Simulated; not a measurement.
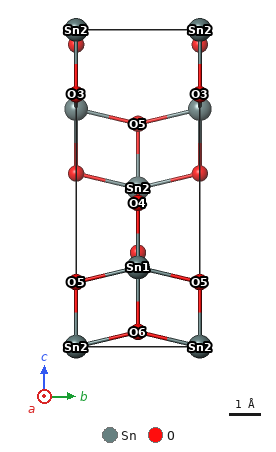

This is the input geometry for a relaxation of crystalline SnO2 (set up in I4_1/amd). A ball-and-stick model of the conventional cell (2 times the calculation's cell), seen along the a axis. Lengths and directions refer to the drawn axes.

Computed with DFT r2SCAN, scalar-relativistic, plane waves, PAW.

The input:
```yaml
crystal:
  lattice:
    - [-2.0000686112, 2.0000686112, 5.1236788559]
    - [2.0000686112, -2.0000686112, 5.1236788559]
    - [2.0000686112, 2.0000686112, -5.1236788559]
  atoms:
    - { symbol: Sn, position: [0.75, 0.25, 0.5] }
    - { symbol: Sn, position: [0.0, 0.0, 0.0] }
    - { symbol: O, position: [0.79652259, 0.79652259, 0.0] }
    - { symbol: O, position: [0.95347741, 0.45347741, 0.5] }
    - { symbol: O, position: [0.20347741, 0.20347741, 0.0] }
    - { symbol: O, position: [0.54652259, 0.04652259, 0.5] }
basis:
  ecutwfc: 500
kpoints:
  mp_grid: { grid: [10, 10, 10] }
hamiltonian:
  xc: r2scan
scf:
  occupations: { method: gaussian, width: 0.02 }
output:
  forces: true
  stress: true
  eigenvalues: true
relax:
  adjacent_minimum: "off"
  f_tol: 0.005
  max_steps: 80
  cell: { stress_tol: 0.05 }
```

Run as
```bash
dft run input.yaml --threads 1 --pin off --max-ram 2560MiB --backend cpu --events-out ev --progress --plain --runs-dir out
```

### Predict the outcome.

The atoms keep their places relative to the cell (all moves are under 0.005 Å). Cell: a = b 4.000 → 3.999 Å (0.0 %), c 10.247 → 10.204 Å (−0.4 %). Volume −0.5 %. Among the contacts that change: Sn1–O4 2.085 → 2.078 Å. The space group stays I4_1/amd (No. 141). After 3 accepted moves (4 points after the start) the energy has fallen by 0.2 meV per atom. The largest force component goes from 0.051 to 0.00031 eV/Å. The pressure goes from −0.89 to 0.01 GPa. At 1 point the geometry stayed and the basis and grid were re-selected for the new cell (energy shift of less than 0.05 meV per atom at most each time).

A run of the r2SCAN cell relaxation behind this (6 atoms in its input) took 65 s of wall time on one thread of Intel Xeon 6975P-C (Granite Rapids), with a peak memory of 0.76 GiB. The host was shared, so the time is rough. The program was a development build.
